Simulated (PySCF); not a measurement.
## Energy of BiTe along an even scaling of the cell

System: BiTe (Fm-3m, 2 atoms in the cell).
Method: Kohn-Sham DFT of a periodic cell in Gaussian orbitals, PBE, DZVP-MOLOPT-SR/GTH-PBE, no spin polarisation (PySCF 2.14.0).

The 7 runs differ only in the geometry, by an even scaling of the cell at fixed fractional positions. The structure derives from an entry of the Crystallography Open Database.

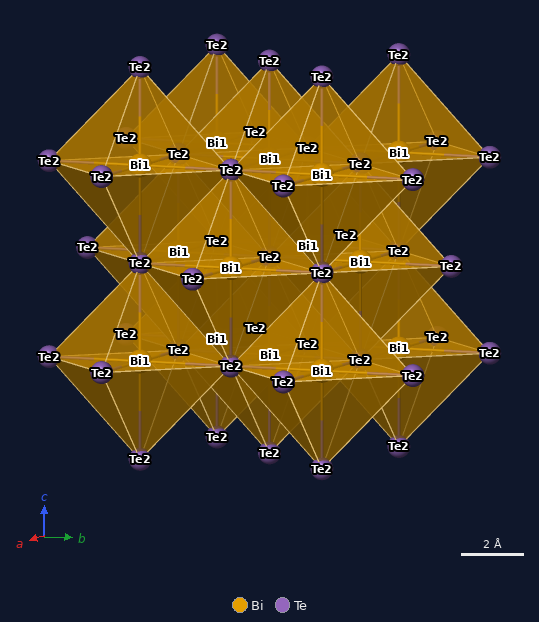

Figure 1. The structure of run 4 (polyhedral view of the cell 4 times as large as that of the calculation, set on its symmetry axes, seen slightly off an axis; polyhedra are completed across the faces of the cell; atoms are numbered from 1 in the order of the input).

## Input of run 4
```python
import json
import numpy as np
from pyscf.pbc import gto, scf, dft, df

cell = gto.Cell()
cell.a = '''
  0.0000000000    3.2350000000    3.2350000000
  3.2350000000    0.0000000000    3.2350000000
  3.2350000000    3.2350000000    0.0000000000'''
cell.atom = '''
Bi   0.0000000000    0.0000000000    0.0000000000
Te   3.2350000000    3.2350000000    3.2350000000'''
cell.unit = 'A'
cell.basis = {'Bi': 'DZVP-MOLOPT-SR-GTH-q5', 'Te': 'DZVP-MOLOPT-SR-GTH-q6'}
cell.pseudo = {'Bi': 'GTH-PBE-q5', 'Te': 'GTH-PBE-q6'}
cell.ke_cutoff = 50  # hartree
cell.exp_to_discard = 0.02
cell.precision = 1e-08
cell.space_group_symmetry = True
cell.symmorphic = False
cell.max_memory = 2940  # MB
cell.verbose = 4
cell.build()

res = {}
kpts = cell.make_kpts([8, 8, 8], space_group_symmetry=True, time_reversal_symmetry=True)
cell.space_group_symmetry = False  # the mesh holds the operations; no search on the supercells of the integral code
mf = dft.KRKS(cell, kpts, xc='pbe')
mf = mf.multigrid_numint()
mf = mf.smearing(sigma=0.00183747, method='fermi')  # hartree
mf.conv_tol = 1e-07
mf.max_cycle = 60

mf.kernel()
res.update(converged=bool(mf.converged), e_tot=mf.e_tot, nelec=cell.nelectron, nao=cell.nao, mesh=list(map(int, cell.mesh)), a=cell.lattice_vectors().tolist(), coords=cell.atom_coords().tolist(),
           mo_energy=[np.real(x).tolist() for x in mf.mo_energy], mo_occ=[np.real(x).tolist() for x in mf.mo_occ])
res.update(e_free=mf.e_free, e_zero=mf.e_zero)
res.update(kpts=kpts.kpts_scaled_ibz.tolist(), weights=kpts.weights_ibz.tolist())
res['parts'] = {k: float(np.real(v)) for k, v in mf.scf_summary.items() if np.isscalar(v)}
json.dump(res, open('results.json', 'w'))
if not mf.converged:
    raise SystemExit('SCF not converged')

print('levels (eV)')
for i, kp in enumerate(res['kpts'][:40]):
    print('k %7.4f %7.4f %7.4f  ' % tuple(kp), ' '.join('%.3f' % (x * 27.211386) for x in res['mo_energy'][i][:11]))

mf = mf.to_khf()  # unfold to the whole mesh
kpts = mf.kpts
# Mulliken populations
dm, s = np.asarray(mf.make_rdm1()), np.asarray(mf.get_ovlp())
sites = cell.aoslice_by_atom()[:, 2:]
tot = np.einsum('kij,kji->i', dm, s).real / len(kpts)
res['mulliken'] = [cell.atom_charge(i) - tot[a0:a1].sum() for i, (a0, a1) in enumerate(sites)]
print('Mulliken charges', np.round(res['mulliken'], 5))

# density of states, Gaussians of 0.15 eV
e = np.asarray(mf.mo_energy).real.reshape(1, -1) * 27.211386
ef = mf.get_fermi()
ef = np.max(ef) * 27.211386
x = np.arange(-15, 10.01, 0.1) + round(ef, 1)
dos = np.exp(-((x[:, None, None] - e) / 0.15) ** 2 / 2).sum(-1).T / (0.15 * np.sqrt(2 * np.pi) * len(kpts)) * 2
res.update(dos_e=x.tolist(), dos=dos.tolist())
for a, b in zip(x[::5], dos.T[::5]):
    print('%8.2f' % a, ' '.join('%9.4f' % y for y in b))

# density on a uniform mesh
grids = dft.gen_grid.UniformGrids(cell)
grids.mesh = [25, 25, 25]
grids.build()
ni = dft.numint.KNumInt()
rho = [ni.get_rho(cell, x, grids, kpts) for x in [dm]]
np.save('rho.npy', np.reshape(rho, (-1, *grids.mesh)))
res['done'] = True
json.dump(res, open('results.json', 'w'))
```

Command:
```bash
OMP_NUM_THREADS=2 python -u run.py > log
```

Run 6 has the same physical settings and fractional positions; its lattice vectors (Å) are:
```
   0.000000    3.277571    3.277571
   3.277571    0.000000    3.277571
   3.277571    3.277571    0.000000
```

## Results, with one run withheld

```tsv
run	volume per atom (Å³)	free energy per atom, from the lowest run given (meV)
1	31.824	41.58
2	32.501	23.39
3	33.178	10.78
4	33.855	3.16
5	34.532	0.00
6	35.209	?
7	35.886	5.23
```

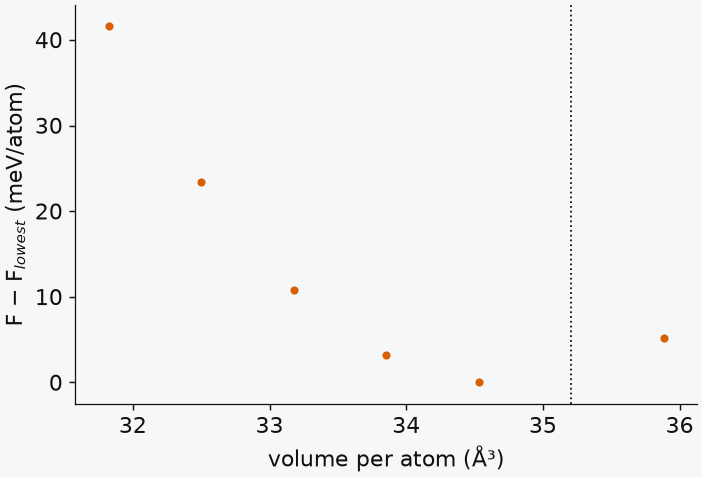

Figure 2. Free energy per atom of the runs given; the dotted line marks run 6.

Estimate the energy of run 6 from the others.

A cubic polynomial in V^(−2/3) (the Birch–Murnaghan form), fitted to the 6 runs given, misses them by under 0.01 meV per atom. With x = V^(−2/3) − 0.09606 Å⁻², it reads F = 5.6032 + 5502.8 x + 1.3257e+06 x² + 4.8372e+06 x³ (meV per atom). At run 6 it gives 0.83 meV per atom, and the run itself gives 0.84. The fit has its minimum at 34.720 Å³ per atom, where V d²F/dV² gives 46.9 GPa: the bulk modulus at this level, since symmetry fixes the shape and the positions.

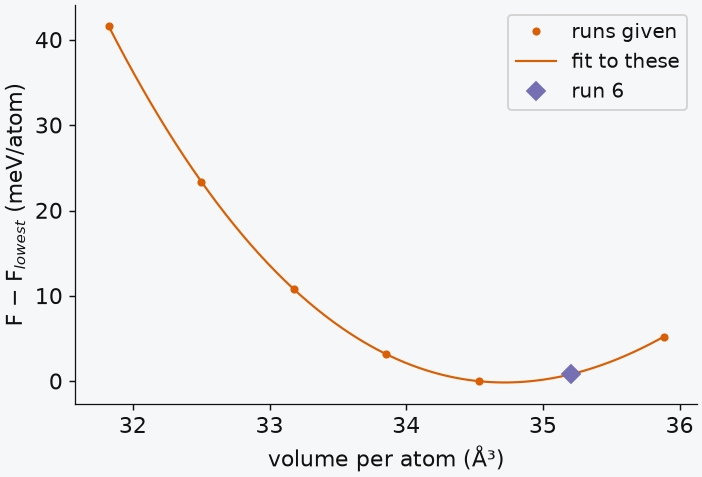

Figure 3. The fit and the withheld run.

## Output, shortened to warnings, some set-up lines, iterations and results (run 6)
```
k-points in IBZ                         weights
[...]
cycle= 1 E= -13.7007256812203  delta_E= -0.0923  |g|= 0.152  |ddm|= 13.7
cycle= 2 E= -13.7009478213152  delta_E= -0.000222  |g|= 0.155  |ddm|= 1.22
cycle= 3 E= -13.701417487283  delta_E= -0.00047  |g|= 0.0729  |ddm|= 0.763
cycle= 4 E= -13.701575599695  delta_E= -0.000158  |g|= 0.000448  |ddm|= 0.254
cycle= 5 E= -13.7015756747594  delta_E= -7.51e-08  |g|= 8.5e-06  |ddm|= 0.00145
    sigma = 0.00183747  Optimized mu = 0.215109505308  entropy = 0.226684047776
nelec by numeric integration = 11.000000000000014
    Total E(T) = -13.7015756784177  Free energy = -13.701992203555  E0 = -13.7017839409864
Extra cycle  E= -13.7015756784177  delta_E= -3.66e-09  |g|= 1.42e-05  |ddm|= 7.68e-05
converged SCF energy = -13.7015756784177
levels (eV)
k  0.0000  0.0000  0.0000   -7.315 -2.351 3.479 3.479 3.479 8.012 8.012 8.012 11.031 11.031 11.031
k  0.5000  0.5000  0.0000   -5.720 -4.044 0.459 2.055 2.055 8.568 9.353 9.353 10.561 14.711 17.746
k  0.5000  0.5000  0.5000   -5.477 -5.218 4.028 4.028 4.298 5.062 5.270 5.270 14.321 15.582 16.107
k  0.6250  0.6250  0.0000   -6.050 -3.871 1.265 2.221 2.221 8.822 9.044 9.077 9.077 14.391 16.367
k  0.6250  0.6250  0.6250   -6.187 -4.378 3.862 3.862 4.085 5.490 5.662 5.662 13.210 14.092 14.092
k  0.7500  0.3750  0.3750   -5.392 -4.709 0.811 2.520 2.549 7.763 7.801 10.045 10.393 14.548 16.166
k  0.7500  0.5000  0.2500   -5.194 -4.892 1.120 1.120 4.350 5.602 9.750 9.750 11.837 11.837 16.247
k  0.7500  0.7500  0.0000   -6.672 -3.374 2.668 2.668 3.229 6.596 8.536 8.536 9.555 13.702 14.133
k  0.7500  0.7500  0.2500   -5.711 -4.549 1.614 2.684 2.720 7.458 7.473 8.487 10.623 15.170 16.765
k  0.7500  0.7500  0.3750   -5.387 -4.972 1.440 3.119 3.166 6.583 6.640 9.037 12.383 13.510 14.885
k  0.7500  0.7500  0.5000   -6.022 -4.362 1.768 3.775 3.854 5.771 5.817 9.008 12.304 13.340 14.062
k  0.7500  0.7500  0.7500   -6.811 -3.417 3.640 3.640 3.805 6.364 6.517 6.517 11.966 12.426 12.426
k  0.8750  0.5000  0.3750   -5.554 -4.382 0.635 1.735 2.852 7.658 9.125 9.811 10.303 14.875 15.557
k  0.8750  0.5000  0.5000   -5.728 -4.190 0.760 2.215 2.226 8.656 8.754 9.220 9.963 15.409 16.158
k  0.8750  0.6250  0.2500   -5.418 -4.829 1.294 1.923 4.238 5.542 8.207 9.510 12.036 12.616 15.986
k  0.8750  0.6250  0.3750   -5.406 -4.737 1.102 1.686 3.649 6.343 8.965 9.505 10.829 13.518 16.488
k  0.8750  0.6250  0.5000   -5.881 -4.213 1.440 1.904 3.015 7.337 8.767 9.047 9.865 14.833 15.824
k  0.8750  0.6250  0.6250   -6.274 -3.850 2.236 2.533 2.552 7.623 8.250 8.275 9.625 14.829 15.542
k  0.8750  0.7500  0.3750   -5.343 -5.065 2.066 2.123 4.228 5.386 7.810 7.998 12.632 13.084 16.744
k  0.8750  0.7500  0.5000   -5.939 -4.414 2.016 2.573 3.924 5.842 7.144 8.518 11.263 14.551 15.110
k  0.8750  0.7500  0.6250   -6.502 -3.721 2.363 3.356 3.484 6.299 6.764 8.621 10.467 13.721 14.098
k  0.8750  0.8750  0.0000   -7.152 -2.712 3.212 3.212 4.191 6.237 8.133 8.133 10.528 11.895 11.895
k  0.8750  0.8750  0.1250   -6.860 -3.239 3.061 3.085 4.290 5.617 7.712 7.757 10.501 12.949 12.980
[...]
```

Notes: Spin–orbit coupling is left out, which matters for Bi.

Time and hardware: 7 timed runs behind this (inputs of 2 atoms) took 81 s to 1.7 min of wall time each (median 85 s), on 2 threads of Intel Xeon Platinum 8259CL (Skylake/Cascade Lake). The hosts were shared, so the times are rough.
